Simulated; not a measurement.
The input:

```yaml
crystal:
  lattice:
    - [1.2511217832, 0.7223354983, 3.3729344033]
    - [-1.2511217832, 0.7223354983, 3.3729344033]
    - [0.0, -1.4446709966, 3.3729344033]
  atoms:
    - { symbol: "N", position: [0.6672382, 0.6672382, 0.6672382] }
    - { symbol: B, position: [0.0003288, 0.0003288, 0.0003288] }
hamiltonian:
  xc: lda
  pseudopotentials: { kind: paw }
kpoints:
  mp_grid: { grid: [12, 12, 12] }
  band_path:
    path:
      - [[0.0, 0.0, 0.0], [0.5, 0.0, 0.0], [0.5, 0.1972419765, -0.1972419765]]
      - [[0.8027580235, 0.5, 0.1972419765], [0.5, 0.5, 0.5], [0.0, 0.0, 0.0], [0.3486209883, 0.0, -0.3486209883]]
      - [[0.6513790117, 0.3486209883, 0.0], [0.5, 0.5, 0.0], [0.6513790117, 0.6513790117, 0.1972419765], [0.5, 0.5, 0.5]]
      - [[0.5, 0.0, 0.0], [0.8027580235, 0.3486209883, 0.3486209883]]
    npoints: 14
scf:
  occupations: { method: fermi_dirac, width: 0.05 }
  n_extra_bands: 6
output:
  forces: true
  stress: true
  eigenvalues: true
  fatbands: false
```

System: BN, space group R3m (No. 160), 2 atoms in the primitive cell.

LDA, built-in PAW, no spin polarisation, no spin-orbit coupling, 12×12×12 k mesh, 420 eV cutoff, Fermi-Dirac smearing of 0.05 eV.

What will the band structure and density of states look like? The path is Γ–L–B1|B–Z–Γ–X|Q–F–P1–Z|L–P.

The material is gapped. The gap along this path is 4.06 eV and indirect, from the valence-band top between L and B1 to the conduction-band bottom at F; the smallest direct gap is 4.56 eV, between L and B1. The direct gaps are 6.38 eV at P1, 6.14 eV at Γ and 6.38 eV at P. Within the window shown, the tallest peak of the filled states lies 2.9 eV under the valence-band top, at about 0.92 states per eV and cell.

The PAW data sets were made with another functional. LDA, GGA and most meta-GGA functionals understate gaps. The cell is at −4 GPa in this functional. The usual form of BN is layered hexagonal. In reduced coordinates of the cell that was run, L is (0.5, 0, 0), B1 is (0.5, 0.197, −0.197), B is (0.803, 0.5, 0.197), Z is (0.5, 0.5, 0.5), X is (0.349, 0, −0.349), Q is (0.651, 0.349, 0), F is (0.5, 0.5, 0), P1 is (0.651, 0.651, 0.197) and P is (0.803, 0.349, 0.349).

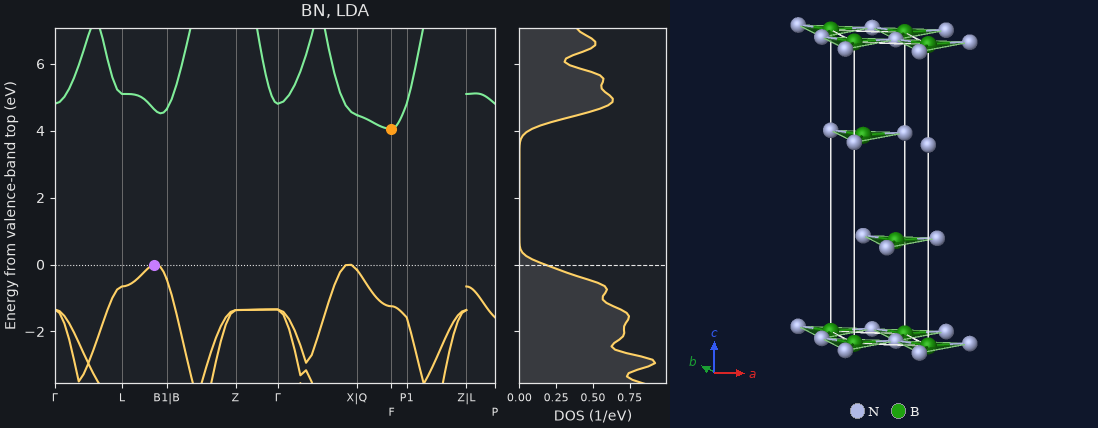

Band structure and density of states, beside the structure. Energies are counted from the top of the valence band. The DOS curve is built from the levels of the k mesh with Gaussians 0.55 eV wide, which also blur the band edges; ripples of that width can come from the mesh.

A run of the LDA band structure behind this (2 atoms in its input) took 2.8 s of wall time on 2 threads of Arm Neoverse V2. Command: `dft run input.yaml --threads 2 --pin off --max-ram 5632MiB --backend cpu --events-out ev --progress --plain --runs-dir out`. The host was shared, so the time is rough. The program was a development build.
